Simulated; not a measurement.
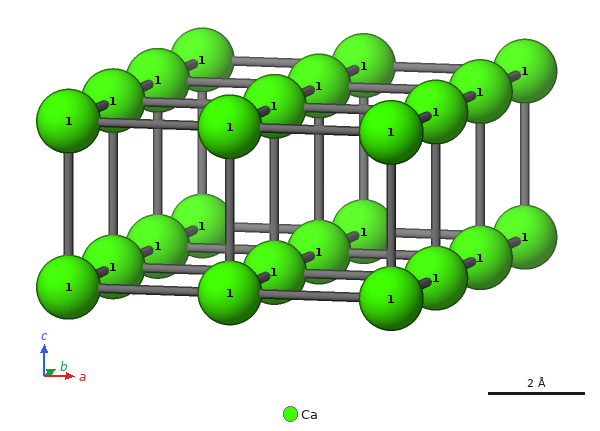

The starting point is a symmetric starting cell of Ca. The picture is a ball-and-stick view of the cell of the calculation, repeated 2 × 3 × 1 with one cell outlined, seen from a free direction.

Theory: DFT PBE, scalar-relativistic, plane waves, PAW. Settings: plane-wave cutoff 420 eV; k-point mesh 12 × 12 × 12; occupations gaussian; smearing width 0.1 eV; no spin polarisation.

Change: All lengths are scaled by +1.4 % (volume +4.4 %), the atoms keeping their fractional coordinates. No relaxation follows. The starting cell wasn't computed here and needn't be at equilibrium, so the pressure needn't be due to the change alone.

> What is the effect?

Near-neighbour distances before and after: Ca–Ca 3.489 → 3.539 Å. The space group stays Pm-3m (No. 221). The pressure is −0.2 GPa (not all of it need come from the change, since the unchanged cell can be under pressure at this level too). All forces vanish by symmetry.

Drawn alike, the variant:

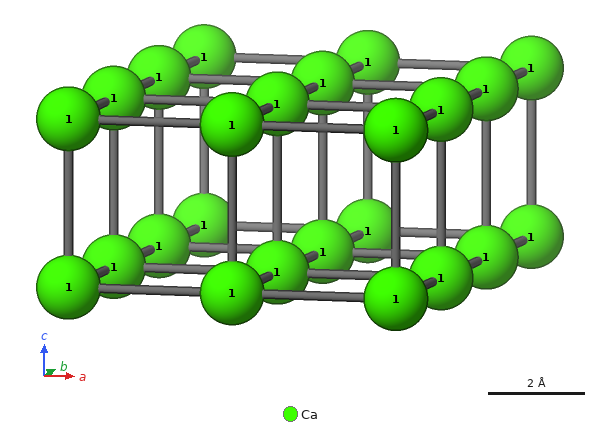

Time and hardware: the PBE single point behind this took 1.9 s on one thread (processor not recorded). Command: `dft run input.yaml --threads 1 --pin off --max-ram 1331MiB --backend cpu --events-out ev --progress --plain --runs-dir out`. The program was a development build.
